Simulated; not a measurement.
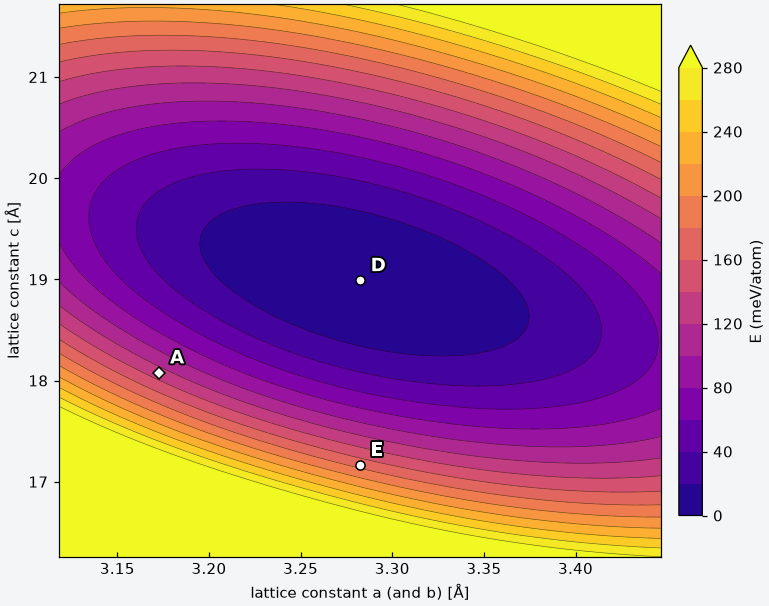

MoSe2 (R3m, No. 160; 3 atoms in the cell). The energy is mapped over the lattice constants a and c of the conventional cell. Coordinates scanned: (1) lattice constant a (and b); (2) lattice constant c. Nothing is relaxed (fractional coordinates fixed). The grid has 7 × 7 points. Points are written as (first, second). Energies are in meV/atom, from the lowest grid point. The band gap closes in part of the range. Computed with DFT PBE+D3(BJ), scalar-relativistic, plane waves, PAW. Settings: cutoff 420 eV, k-mesh 9×9×9, gaussian smearing 0.05 eV, no spin polarisation.

The picture shows filled contours, one colour for all values above the top of the scale, lettered points. Between grid points the surface is interpolated.

Is D the lowest point of the computed grid?

Yes. D, at (3.282 Å, 18.99 Å), has the lowest energy of the grid.

What kind of point is each of A, D, E: minimum, saddle, maximum or slope?

A: on a slope; D: minimum; E: on a slope. (In these two coordinates alone; a stationary point may lie a little off the grid point.)

PAW datasets: the set soft_1.

Time and hardware: the run behind this (3 atoms in its input) took 22 min on one thread of Arm Neoverse N1. Launch command: `dft run input.yaml --threads 1 --pin off --max-ram 2048MiB --backend cpu --events-out ev --progress --plain --runs-dir out`. The host was shared, and the program was a development build.
